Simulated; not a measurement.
System: Ta.

```xyz
3
Lattice="2.1206 0.0000 -2.1206 -2.1206 2.1206 0.0000 4.1778 4.1778 4.1778" Properties=species:S:1:pos:R:3 pbc="T T T"
Ta    0.0000    0.0000    0.0000
Ta    2.0995    2.0994   -0.0211
Ta    2.0783    4.1989    2.0784
```

Space group R-3m; changed on purpose from its base cell (equal xy, yz and zx shear strains of -1 %, PAW files); computed without spin polarisation.

Theory: DFT, PBE, PAW with the program's default frozen-core files, scalar-relativistic.

**Predict the valence pseudo-density and electron localisation function between the atoms.**

Ta–Ta (3.00 Å): the density is about 0.26 e/Å³ at the midpoint; the ELF is about 0.30 at the midpoint.

**Does the calculation make it a metal, or give it a gap?**

It has no gap at the Fermi level at this level of theory.

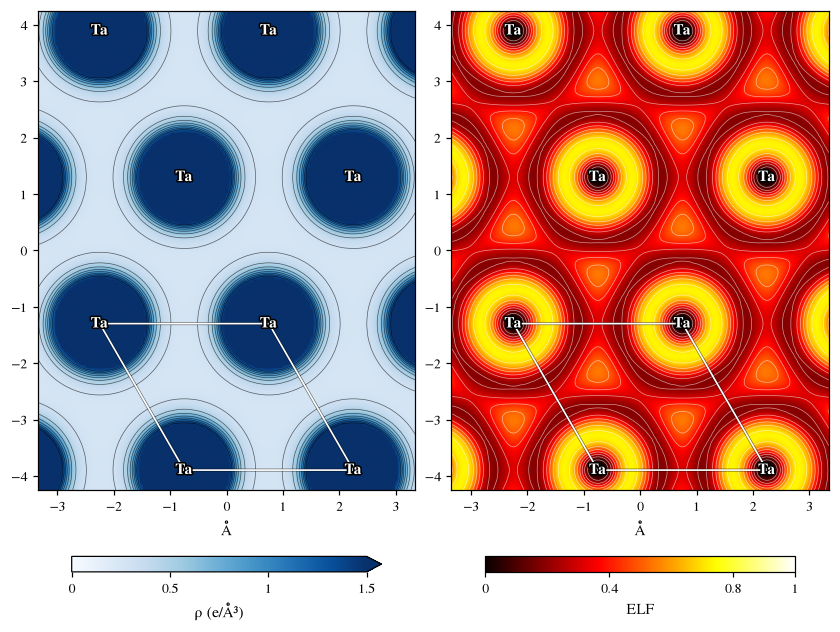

Computed valence pseudo-density and electron localisation function on the (001) plane of the conventional cell, in this order. 

Core electrons are frozen (PAW), and the valence fields are smoothed inside the atomic spheres.

Run time: the run behind this needed 7.3 s on one thread of Arm Neoverse V1, with a peak memory of 0.4 GiB. The command was `dft run input.yaml --threads 1 --pin off --max-ram 3072MiB --backend cpu --events-out ev --progress --plain --runs-dir out`. The host was shared, so the time is rough. The program was a development build.
